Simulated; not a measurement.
System: CuI, space group F-43m (No. 216).

Structure:
```xyz
2
Lattice="0.0000 3.0390 3.0390 3.0390 0.0000 3.0390 3.0390 3.0390 0.0000" Properties=species:S:1:pos:R:3 pbc="T T T"
Cu    1.5195    1.5195    1.5195
I     0.0000    0.0000    0.0000
```

How it was computed, with an electronic-structure code: third-order Birch-Murnaghan fit to density functional energies at scaled volumes of the given relaxed cell, shape and atoms relaxed at each volume (as far as symmetry leaves them free); energies count from the fitted minimum; plane waves with PAW datasets, Γ-centred k mesh. Level: PBE, no spin polarisation.

```json
{"setting": "wave cutoff", "value": "420 eV"}
{"setting": "k mesh", "value": "8×8×8"}
{"setting": "occupations", "value": "Gaussian"}
{"setting": "smearing width", "value": "0.02 eV"}
```

What does the calculation give for the energy above the minimum, pressure and gap on the k mesh against volume? The volume takes the values 26.383, 27.225, 28.067, 28.909, 29.751 Å³/atom.

A third-order Birch–Murnaghan fit gives V0 = 28.08 Å³/atom, B0 = 39 GPa and B′ = 5.3. The energy above the minimum is 14.2 meV/atom at volume 26.383 Å³/atom and 10.7 meV/atom at 29.751 Å³/atom; the lowest computed point is at volume 28.067 Å³/atom (0.0 meV/atom), and no other minimum shows. The pressure falls from 2.86 GPa at volume 26.383 Å³/atom to −1.93 GPa at 29.751 Å³/atom, and changes sign near 28.08 Å³/atom. The gap on the k mesh stays open and runs from 1.271 eV at volume 26.383 Å³/atom to 0.961 eV at 29.751 Å³/atom.

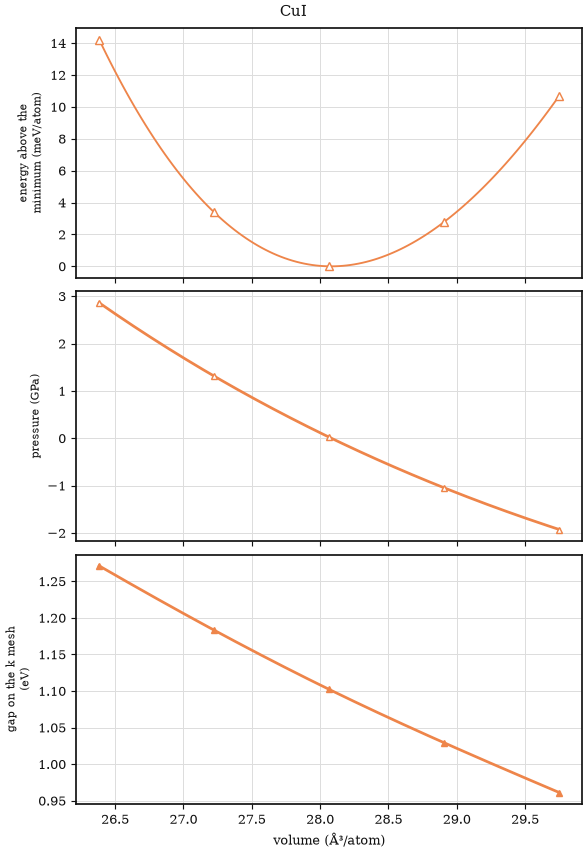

Wall time of the runs with 2 atoms in the input, where recorded: PBE single point (4 runs), 6.1 to 6.4 s each on one thread of Intel Xeon at 2.5 GHz (Skylake/Cascade Lake); PBE cell relaxation, 12 s on 2 threads of Intel Xeon Platinum 8259CL (Skylake/Cascade Lake). Each time covers all that its run computed. The hosts were shared with other jobs. The program was a development build.
